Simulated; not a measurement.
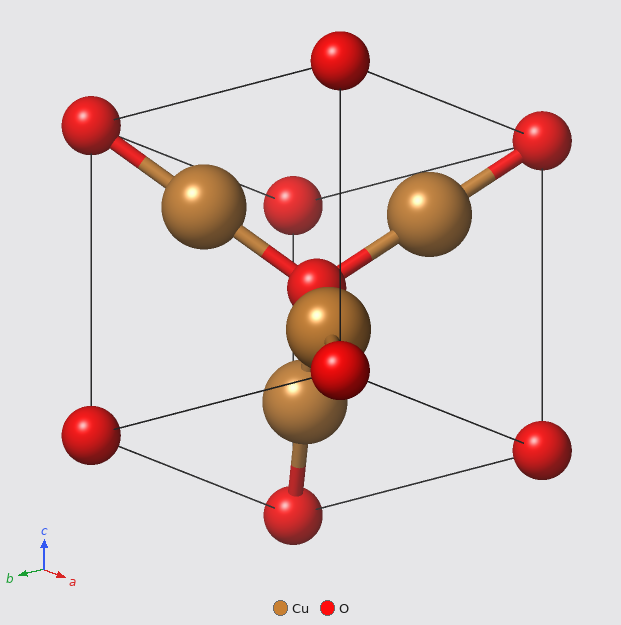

The structure above is drawn in ball-and-stick style and viewed from a general direction. One unit cell is framed, with atoms on its boundary repeated.

Cu$_{2}$O, a = 4.25 Å, b = 4.25 Å, c = 4.33 Å, α = 90.00°, β = 90.00°, γ = 90.00°.

Theory: DFT r2SCAN, scalar-relativistic, plane waves, PAW. Numerical settings: an energy cutoff of 500 eV, k-point mesh 8×8×8, Gaussian smearing of 0.05 eV, no spin polarisation.

Is it conducting or gapped at this level?

Answer. A semiconductor at this level, with a gap of 0.73 eV on the k-mesh (the true edges may lie between mesh points, so the gap can be somewhat smaller).

What is the computed pressure?

Answer. The computed pressure is -2.4 GPa (stretched: it would shrink).

The cell started as a structure as deposited in the Crystallography Open Database. The cell was then strained or its atoms displaced on purpose. It went into a calculation with the program.

The r2SCAN single point behind this (6 atoms in its input) took 4.3 s on 4 threads of Intel Xeon 6975P-C (Granite Rapids), with a peak memory of 0.75 GiB. The host was shared, and the program was a development build.
